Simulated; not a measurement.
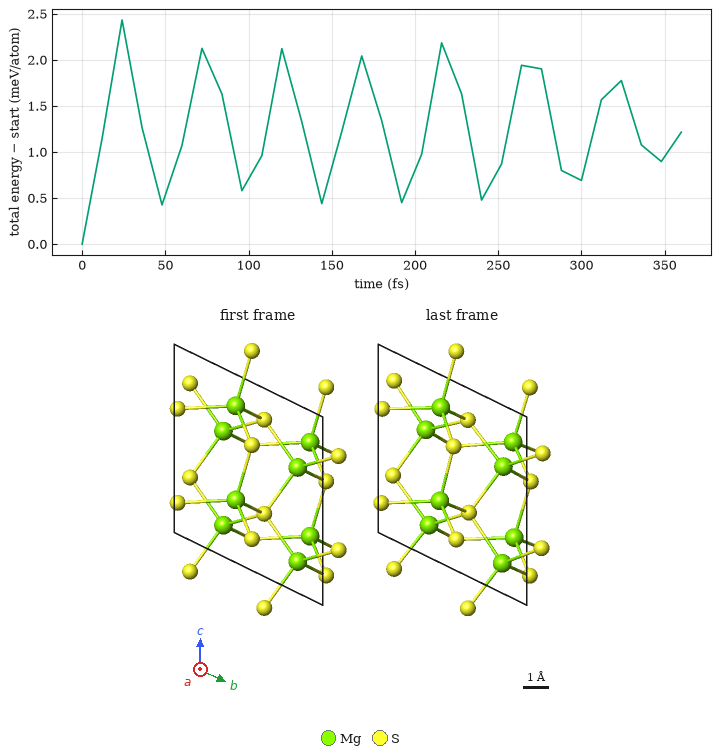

A Born-Oppenheimer molecular dynamics run of a 16-atom cell of MgS (set up in P6_3mc), 360 fs long. Style: ball-and-stick. Shown: the reduced simulation cell, along the a axis. Bonds to atoms that aren't drawn are left out. Lengths and directions refer to the drawn axes.

The calculation used DFT PBE, scalar-relativistic, plane waves, PAW. Settings: plane-wave cutoff 420 eV; k-point mesh 2 × 2 × 2; Fermi-Dirac smearing 0.02 eV; constant energy (NVE); velocities drawn for 200 K; time step 12 fs.

> How well is the energy conserved, and can the run be trusted?

The total energy stays between 0 and 2.4 meV per atom of its start. A straight-line fit has a slope that amounts to +0.089 meV per atom over 360 fs (0.7 % of the mean kinetic energy), and the ripple about it is 13 % of the kinetic energy's fluctuation. That is tolerable for a short run, though not tight (an offset or drift over 2 % of the kinetic energy, or a ripple over 7 %). The time step of 12 fs is long for the fastest vibrations here (lightest element magnesium). The mean temperature in the second half is 103 K (standard deviation 35 K). The first frame carries almost no forces, so kinetic energy first flows into potential energy: the temperature drops from 200 to 62 K within 24 fs, and without a thermostat its mean stays below the start. The potential energy in the second half lies on average 13.0 meV per atom above the first frame. The mean pressure there is 1.2 GPa.

The run took of the order of 4 core-minutes on a shared host.
